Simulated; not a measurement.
## Electronic structure of SnPbS₂ in real space

```
Sn Pb S
1.0
     4.06359    0.00000    0.00000
     0.00000    4.22305    0.00000
     0.00000    0.00000   11.35147
Sn Pb S
2 2 4
Cartesian
  2.0318 1.5546 4.2561
  2.0318 2.6685 9.9319
  0.0000 0.6210 6.9743
  0.0000 3.6021 1.2986
  0.0000 0.9415 9.7634
  0.0000 3.2815 4.0877
  2.0318 1.2752 1.7092
  2.0318 2.9478 7.3849
```

Space group Pmc2₁; a structure from a database of computed crystals, not necessarily the ambient phase.

Computed with an electronic-structure code, DFT HSE06, scalar-relativistic, plane waves, PAW.

The density is the valence pseudo-density of a PAW calculation; it isn't the true density close to the nuclei.

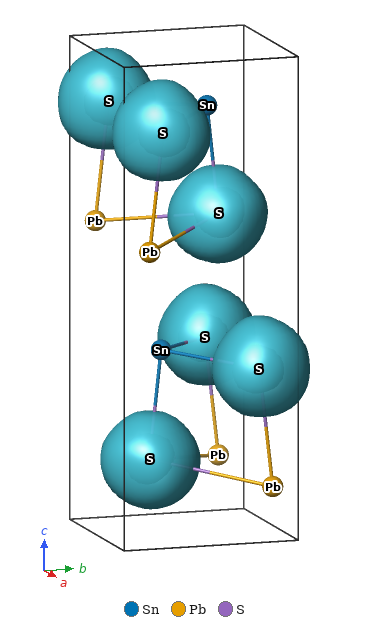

Figure 1. Isosurface of the electron localisation function at 0.75 (cyan), seen slightly off an axis. Core shells and regions of very low density are left out. Sticks mark near contacts.

Q: Describe the localisation domains.

A: The surface consists of four regions wrapped around S (the valence shell of each), counted in one cell of 8 atoms. Regions shared between cells count once. Along the contacts the grid gives the following. Sn–S (2.56 Å): the ELF peaks at about 0.85 in the valence shell of S, 0.9 Å from its nucleus, and is about 0.55 at the midpoint. Pb–S (2.81 Å): the ELF peaks at about 0.90 in the valence shell of S, 0.9 Å from its nucleus, and drops to about 0.20 between the two atoms.

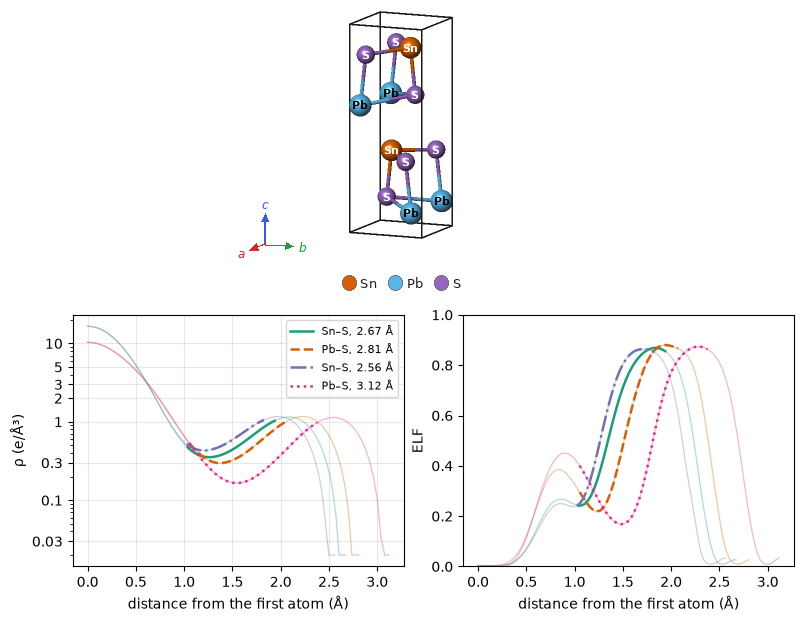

Figure 2. Valence charge density (pseudo) and ELF along straight lines between neighbouring atoms. Thin, pale parts lie inside the atomic spheres. The structure is drawn too.

Q: Compare the contacts.

A: Sn–S (2.67 Å): the density is about 0.36 e/Å³ at the midpoint; the ELF peaks at about 0.85 in the valence shell of S, 0.8 Å from its nucleus, and is about 0.50 at the midpoint.
Pb–S (2.81 Å): the density is about 0.3 e/Å³ at the midpoint; the ELF peaks at about 0.90 in the valence shell of S, 0.9 Å from its nucleus, and drops to about 0.20 between the two atoms.
Sn–S (2.56 Å): ρ is about 0.44 e/Å³ halfway; the ELF peaks at about 0.85 in the valence shell of S, 0.9 Å from its nucleus, and is about 0.55 at the midpoint.
Pb–S (3.12 Å): ρ at the midpoint is about 0.17 e/Å³; the ELF peaks at about 0.85 in the valence shell of S, 0.8 Å from its nucleus, and drops to about 0.15 between the two atoms.

Q: Does the calculation make it a metal, or give it a gap?

A: It is gapped, with a Kohn–Sham gap of 1.3 eV on the k-point mesh, an upper bound to the gap of this method.

Time and hardware: the run behind this (8 atoms in its input) took 90 s on 8 threads of Intel Xeon Platinum 8259CL (Skylake/Cascade Lake), with a peak memory of 4.4 GiB. The command was `dft run input.yaml --threads 8 --pin off --max-ram 22528MiB --backend cpu --events-out ev --progress --plain --runs-dir out`. The host was shared with other jobs. The program was a development build.
